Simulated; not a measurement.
System: CaCl$_{2}$.

```
CELL_PARAMETERS angstrom
0.00000 0.00000 4.20000
6.24000 0.00000 0.00000
0.00000 6.43000 0.00000
ATOMIC_POSITIONS crystal
Ca 0.50272 0.48963 0.50072
Ca 0.99132 0.00363 0.00613
Cl 0.49960 0.22499 0.81774
Cl 0.49852 0.77033 0.17448
Cl 0.00439 0.73272 0.67331
Cl 0.00951 0.27552 0.33115
```

Space group P1; changed on purpose from its base cell (atoms moved at random by about 0.05 A); not relaxed (largest force 0.5 eV/Å).

These are results of an electronic-structure code, Kohn-Sham DFT of a periodic cell, PBE, built-in PAW, not measurements.

What will maps of the valence pseudo-density and electron localisation function show?

Answer. Ca–Cl (2.62 Å): ρ is about 0.27 e/Å³ halfway; the ELF peaks at about 0.90 in the valence shell of Cl, 0.8 Å from its nucleus, and is about 0.25 at the midpoint (a largely ionic contact).
Ca–Cl (2.73 Å): the density is about 0.21 e/Å³ at the midpoint; the ELF peaks at about 0.90 in the valence shell of Cl, 0.8 Å from its nucleus, and is about 0.20 at the midpoint (a closed-shell, largely ionic contact).

Does the calculation give a band gap?

Answer. It is gapped, with a Kohn–Sham gap of 5.3 eV at the computed k-points, an upper bound to the gap of this method.

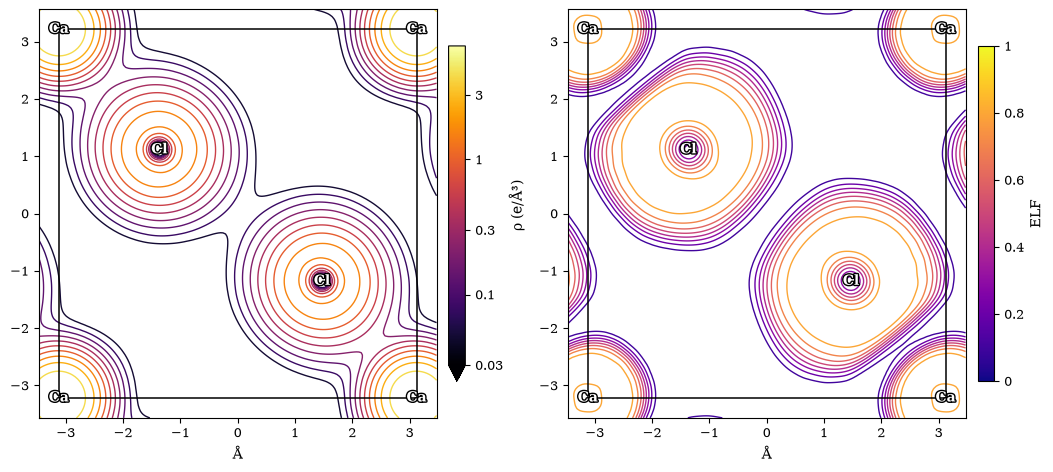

Computed valence pseudo-density and electron localisation function on the (100) plane of the conventional cell, in this order. 

Core electrons are frozen (PAW), and the valence fields are smoothed inside the atomic spheres.

The PBE single point behind this (6 atoms in its input) needed 38 s of wall time on 2 threads of Arm Neoverse N1, with a peak memory of 0.51 GiB. The command was `dft run input.yaml --threads 2 --pin off --max-ram 5120MiB --backend cpu --events-out ev --progress --plain --runs-dir out`. The host was shared with other jobs. The program was a development build.
